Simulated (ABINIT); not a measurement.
# LaTe (Fm-3m) in ABINIT: a series of runs, part 2 of 2

ABINIT 10.8.3 (patched build). Earlier steps stand in the parts before.

## (4) Single point, PBE

File run.abi:

```
# Pseudopotentials
pp_dirpath "./"
pseudos "La.GGA_PBE-JTH.xml, Te.GGA_PBE-JTH.xml"

# Structure
acell 4.5509392437 4.5509392437 4.5509392437 Angstrom
rprim
     0.0000000000     0.7071067812     0.7071067812
     0.7071067812     0.0000000000     0.7071067812
     0.7071067812     0.7071067812     0.0000000000
ntypat 2
znucl 57 52
natom 2
typat 1 2
xred
     0.0000000000     0.0000000000     0.0000000000
     0.5000000000     0.5000000000     0.5000000000

# Plane-wave basis
ecut 20.0
pawecutdg 40.0

# k points
kptopt 1
ngkpt 3 3 3
nshiftk 1
shiftk 0.0 0.0 0.0

# Exchange and correlation
ixc 11

# Bands and occupations
nband 16
occopt 3
tsmear 0.05 eV

# SCF cycle
nstep 100
tolvrs 1.0e-9

# Output
iomode 3
prtwf 0
prteig 0
prtebands 0
prtvol 2
prtden 1
prtvha 1
prtvclmb 1
prtpot 1
```

Potentials or basis: JTH PAW PBE v2.0.

On the command line:

```console
> abinit run.abi > log 2>&1
```

run.abo:

```text
.Version 10.8.3 of ABINIT
 Symmetries : space group Fm -3 m (#225); Bravais cF (face-center cubic)
================================================================================
 Values of the parameters that define the memory need of the present run
     intxc =       0    ionmov =       0      iscf =      17    lmnmax =      32
     lnmax =       8     mgfft =      36  mpssoang =       4    mqgrid =    3001
     natom =       2  nloc_mem =       2    nspden =       1   nspinor =       1
    nsppol =       1      nsym =      48    n1xccc =       1    ntypat =       2
    occopt =       3   xclevel =       2
       mpw =        1948          nfft =       46656          nkpt =           4
 PAW method is used; the additional fine FFT grid is defined by:
   mgfftf=        50    nfftf =    125000
================================================================================
================================================================================

--------------------------------------------------------------------------------
------------- Echo of variables that govern the present computation ------------
--------------------------------------------------------------------------------
 -outvars: echo values of preprocessed input variables --------
            acell      8.6000287862E+00  8.6000287862E+00  8.6000287862E+00 Bohr
              amu      1.38905500E+02  1.27600000E+02
             ecut      2.00000000E+01 Hartree
              ixc          11
         kptrlatt        3    0    0      0    3    0      0    0    3
          kptrlen      2.58000864E+01
            natom           2
            nband          16
            ngfft          36      36      36
          ngfftdg          50      50      50
             nkpt           4
            nstep         100
             nsym          48
           ntypat           2
           occopt           3
        pawecutdg      4.00000000E+01 Hartree
         pawxcdev           0
        prtebands           0
           prteig           0
           prtpot           1
         prtvclmb           1
           prtvha           1
           prtvol           2
            prtwf           0
            rprim      0.0000000000E+00  7.0710678120E-01  7.0710678120E-01
                       7.0710678120E-01  0.0000000000E+00  7.0710678120E-01
                       7.0710678120E-01  7.0710678120E-01  0.0000000000E+00
          spgroup         225
[... 191 lines left out ...]
      occupation numbers for kpt#   4
   2.00000    2.00000    2.00000    2.00000    2.00000    2.00000    2.00000    2.00000
   0.72861    0.00000    0.00000    0.00000    0.00000    0.00000    0.00000    0.00000
 Total charge density [el/Bohr^3]
)     Maximum=    2.5243E-01  at reduced coord.    0.9200    0.9600    0.9600
)Next maximum=    2.5243E-01  at reduced coord.    0.1600    0.9600    0.9600
)     Minimum=   -2.7536E-02  at reduced coord.    0.5000    0.5000    0.5000
)Next minimum=   -2.4509E-02  at reduced coord.    0.5000    0.5000    0.4800
   Integrated=    1.7000E+01

--- !EnergyTerms
iteration_state     : {dtset: 1, }
comment             : Components of total free energy in Hartree
kinetic             :  1.22541844745667E+01
hartree             :  4.79820957688706E+00
xc                  : -1.45561787899839E+01
Ewald energy        : -3.55060183972116E+01
psp_core            :  6.56598467876405E+00
local_psp           : -1.40642528965511E+01
PAW spherical_terms :  6.79807144966560E-02
internal            : -4.04400906390322E+01
'-kT*entropy'       : -1.19144656838806E-03
total_energy        : -4.04412820856006E+01
total_energy_eV     : -1.10046334711395E+03
...

--- !EnergyTermsDC
iteration_state     : {dtset: 1, }
comment             : '"Double-counting" decomposition of free energy'
band_energy         : -8.11410181457334E+00
Ewald energy        : -3.55060183972116E+01
psp_core            :  6.56598467876405E+00
xc_dc               : -7.86477904313512E+00
PAW spherical_terms :  4.47882672496644E+00
internal            : -4.04400878511896E+01
'-kT*entropy'       : -1.19144656838806E-03
total_energy_dc     : -4.04412792977580E+01
total_energy_dc_eV  : -1.10046327125289E+03
...

--- !EnergyTermsWithPAWCore
iteration_state     : {dtset: 1, }
comment             : 'Components of total free energy, including PAW core contributions'
Total energy        : -1.52881737238674E+04
Total energy DC     : -1.52881737210796E+04
Total energy (eV)   : -4.16012400195813E+05
Total energy DC (eV): -4.16012400119952E+05
...

 Cartesian components of stress tensor (hartree/bohr^3)
  sigma(1 1)= -6.19842027E-05  sigma(3 2)=  0.00000000E+00
  sigma(2 2)= -6.19842027E-05  sigma(3 1)=  0.00000000E+00
  sigma(3 3)= -6.19842027E-05  sigma(2 1)=  0.00000000E+00

-Cartesian components of stress tensor (GPa)         [Pressure=  1.8236E+00 GPa]
- sigma(1 1)= -1.82363820E+00  sigma(3 2)=  0.00000000E+00
- sigma(2 2)= -1.82363820E+00  sigma(3 1)=  0.00000000E+00
- sigma(3 3)= -1.82363820E+00  sigma(2 1)=  0.00000000E+00

== END DATASET(S) ==============================================================
================================================================================

 -outvars: echo values of variables after computation  --------
            acell      8.6000287862E+00  8.6000287862E+00  8.6000287862E+00 Bohr
           etotal     -4.0441279298E+01
            fcart     -0.0000000000E+00 -0.0000000000E+00 -0.0000000000E+00
                      -0.0000000000E+00 -0.0000000000E+00 -0.0000000000E+00
            rprim      0.0000000000E+00  7.0710678120E-01  7.0710678120E-01
                       7.0710678120E-01  0.0000000000E+00  7.0710678120E-01
                       7.0710678120E-01  7.0710678120E-01  0.0000000000E+00
           strten     -6.1984202673E-05 -6.1984202673E-05 -6.1984202673E-05
                       0.0000000000E+00  0.0000000000E+00  0.0000000000E+00
           xangst      0.0000000000E+00  0.0000000000E+00  0.0000000000E+00
                       3.2180000000E+00  3.2180000000E+00  3.2180000000E+00
             xred      0.0000000000E+00  0.0000000000E+00  0.0000000000E+00
                       5.0000000000E-01  5.0000000000E-01  5.0000000000E-01
 Calculation completed.
```

It took 6.5 s on 1 thread of Arm Neoverse V2, shared host; peak memory 0.12 GiB.

What came out:

```yaml
Free_energy: -1100.4633 eV
Pressure: 1.8 GPa
Band_gap_on_the_k_mesh: none (metal or under the smearing width)
Valence_electrons_inside_the_program's_atomic_spheres: La 7.93; Te 3.22
```

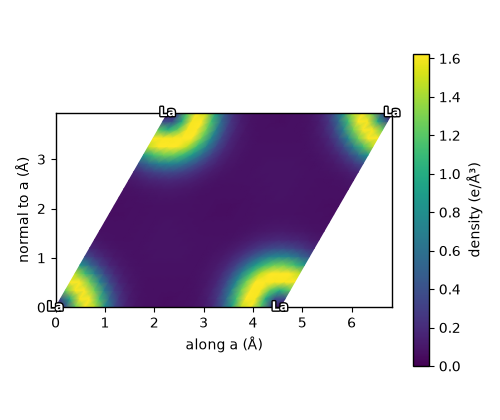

Electron density as the program wrote it (valence pseudo-density with compensation charges) in the ac plane at y = 0.000 (fractional), which holds La.

Caveat: the k mesh is coarse (spacing up to 0.56 Å⁻¹), so the values aren't converged. Spin-orbit coupling is left out, which matters for the levels of La, Te.

## (5) The runs side by side

```tsv
level	potentials or basis	k mesh	cutoff (eV)	fine-grid cutoff	gap on the mesh (eV)	pressure (GPa)
LDA	JTH PAW LDA v2.0	4 × 4 × 4	680	1278.94 eV	none	-2.6
r2SCAN	JTH PAW PBE v2.0	3 × 3 × 3	653	1251.72 eV	none	2.1
PBE	JTH PAW PBE v2.0	3 × 3 × 3	544	1088.46 eV	none	1.8
```

Alike in all rows: task single point; no spin polarisation; cell as given; smearing fermi-dirac 0.05 eV; the mesh is coarse, so values aren't converged.

Caveats: all runs use coarse meshes; totals of a meta-GGA on PAW files have another zero than those of a GGA (some runs); the PAW data sets were made with another functional, which shifts forces and pressure a little (some runs).

Absolute energies hang on the potentials; compare differences alone.
